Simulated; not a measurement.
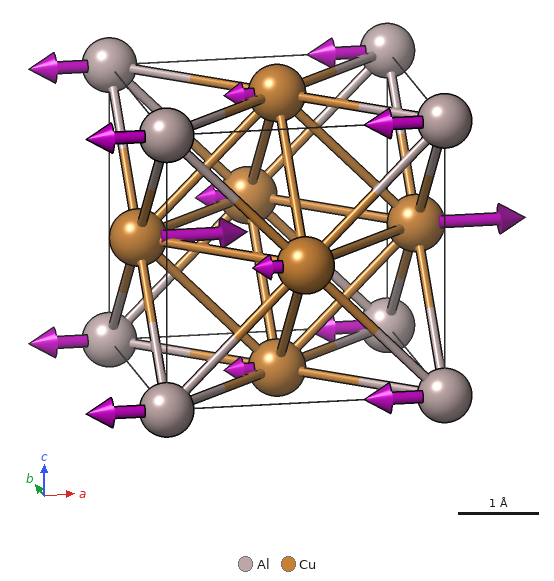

Normal modes of solid AlCu3, space group Pm-3m (No. 221), at the zone centre. The optical levels lie at 168 (×3), 203 (×3), 311 (×3) cm⁻¹. One mode is drawn. The purple arrows give the relative displacements of the atoms. Style: ball-and-stick. Shown: the cell of the calculation, slightly off an axis.

Level of theory: DFT LDA, scalar-relativistic, plane waves, PAW. Settings: plane-wave cutoff 420 eV; k-point mesh 12 × 12 × 12; occupations fermi dirac; smearing width 0.15 eV; no spin polarisation.

The frequencies depend somewhat on the k-mesh and the smearing.

**Which of these frequencies is the drawn mode's?**

The level at 203 cm⁻¹. This is the T₁u mode (triply degenerate; one member of the set is drawn), optical level 2 of 3, counted from below, infrared-active by symmetry. All motion is along a; the kinetic energy is shared as Cu 86 %, Al 14 %. In this calculation the crystal has no gap, so free carriers would screen its infrared response.

Timing: a run of the LDA phonon calculation behind this took 2.5 min of wall time on one thread of Intel Xeon Platinum 8488C (Sapphire Rapids), with a peak memory of 2 GiB. The host was shared, and the program was a development build.
